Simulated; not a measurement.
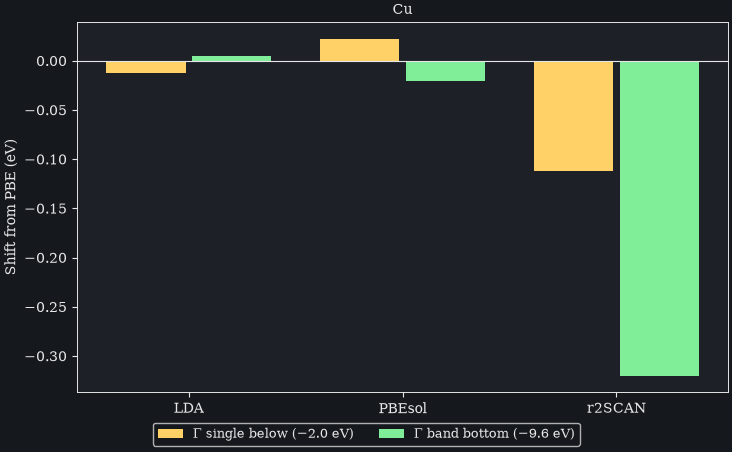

Levels near the Fermi level of Cu, space group I4/mmm (No. 139), 1 atom in the primitive cell (a = 2.886 Å, c = 2.752 Å (tetragonal axes)), a metal, by four methods on one cell, as shifts from PBE. Each level is counted from the Fermi level of its run and named by k point, degeneracy (spin aside) and side; the legend gives its PBE energy; the band bottom is the lowest valence level above the core-like shells. The cell is at 7 GPa in PBE.

### Which method departs most from PBE, and how?

r2SCAN: it moves Γ single below by −0.11 eV and Γ band bottom by −0.32 eV. At these levels the other methods stay within 0.02 eV of PBE.

### How does the occupied bandwidth compare?

The Fermi level lies 9.59 eV (LDA), 9.59 eV (PBE), 9.61 eV (PBEsol) and 9.91 eV (r2SCAN) above the band bottom.

```csv
method,Γ single below (eV),Γ band bottom (eV)
LDA,−1.97,−9.59
PBE,−1.96,−9.59
PBEsol,−1.94,−9.61
r2SCAN,−2.07,−9.91
```

Settings. LDA: all-electron LAPW, 13×13×13 k mesh, Fermi-Dirac smearing of 0.05 eV. PBE: all-electron LAPW, 13×13×13 k mesh, Fermi-Dirac smearing of 0.05 eV. PBEsol: all-electron LAPW, 13×13×13 k mesh, Fermi-Dirac smearing of 0.05 eV. r2SCAN: all-electron LAPW, 13×13×13 k mesh, Fermi-Dirac smearing of 0.05 eV. No run carries moments or holds spin-orbit coupling.

This isn't the form of Cu at room conditions, which is fcc. The Fermi levels are those of this mesh and smearing.

Wall time of the runs: PBE single point, 12 s; LDA band structure, 13 s; PBEsol band structure, 13 s; r2SCAN single point, 14 s. They ran on one thread of Arm Neoverse V1. Launch command of the longest: `dft run input.yaml --threads 1 --pin off --max-ram 3072MiB --backend cpu --events-out ev --progress --plain --runs-dir out`. Each time covers all that its run computed. The hosts were shared, so the times are rough. The program was a development build.
